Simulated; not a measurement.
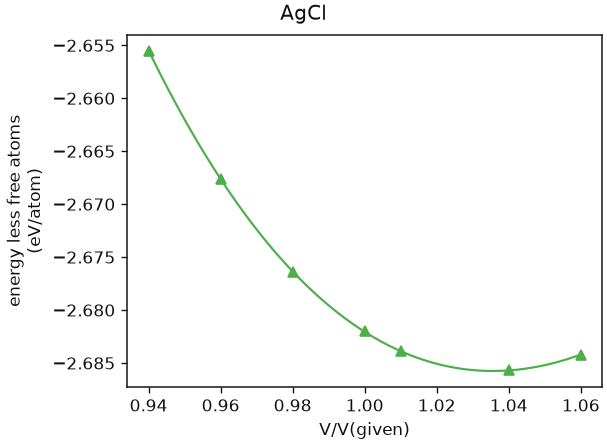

The picture above shows the energy less free atoms against V/V(given) for AgCl, space group Fm-3m (No. 225).

The given structure:
```
CELL_PARAMETERS angstrom
0.00000 2.77315 2.77315
2.77315 0.00000 2.77315
2.77315 2.77315 0.00000
ATOMIC_POSITIONS crystal
Ag 0.50000 0.50000 0.50000
Cl 0.00000 0.00000 0.00000
```

Method: periodic Kohn-Sham DFT of a crystal at fixed atoms, scaled to the stated factor times the given cell; pressure positive in compression, energy less spherical unpolarised free atoms. Level: PBE.

method all-electron LAPW; relativity scalar; k mesh 8×8×8; occupations Fermi–Dirac; smearing width 0.02 eV; basis error target 0.5 (meV/atom); nucleus Gaussian.

V(given) is 21.33 Å³/atom.

From this curve and the settings, what does the calculation give for the pressure at the same points?

The pressure falls from 5.247 GPa at V/V(given) 0.94 to −0.914 GPa at 1.06, and changes sign near 1.04.

```
V/V(given)  pressure (GPa)
      0.94           5.247
      0.96           3.886
      0.98           2.680
      1.00           1.613
      1.01           1.125
      1.04          -0.172
      1.06          -0.914
```

Timing: 6 timed runs behind this (inputs of 2 atoms) took 6.8 to 10 s of wall time each (median 6.8 s), on one thread of Arm Neoverse V2. Launch command: `dft run input.yaml --threads 1 --pin off --max-ram 3072MiB --backend cpu --events-out ev --progress --plain --runs-dir out`. The hosts were shared with other jobs. The program was a development build.
